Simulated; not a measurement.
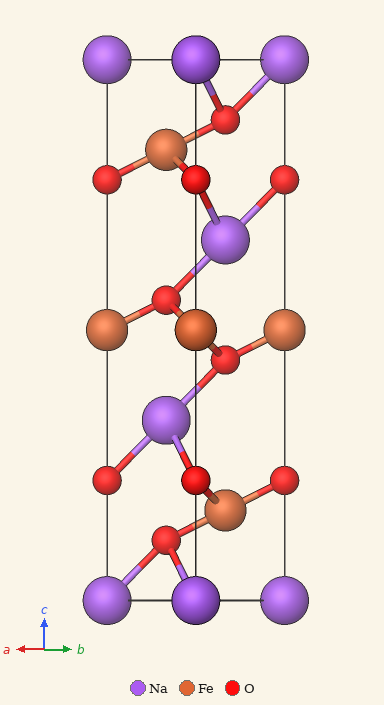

Crystal structure, ball-and-stick style, seen along [110]. The lines enclose the conventional unit cell; boundary atoms appear with their images.

The cell measures a = 2.730 Å, b = 2.730 Å, c = 14.412 Å, α = 90.00°, β = 90.00°, γ = 120.00°.

The composition is NaFeO₂.

State the lattice type.

Rhombohedral (trigonal R) lattice; the crystal system is trigonal.

What is the topology of the bonding, in broad terms?

With all bonds counted the structure is a three-dimensional framework. Leaving out the bonds to Na, what remains is FeO2 layers parallel to (001).

Provenance: a structure as deposited in the Crystallography Open Database. The cell was then strained or its atoms displaced on purpose. A calculation with the program used it as input.

At this level of theory the run's own cell isn't at rest (compressed, at 84 GPa and force components up to 6.1 eV/Å), so its distances can differ from those at equilibrium, the more so the softer the solid.

Timing: the run behind this (4 atoms in its input) took 3 s (wall time) on 2 threads of AMD EPYC 9R45 (Zen 5), with a peak memory of 0.46 GiB. The host was shared with other jobs. The program was a development build.
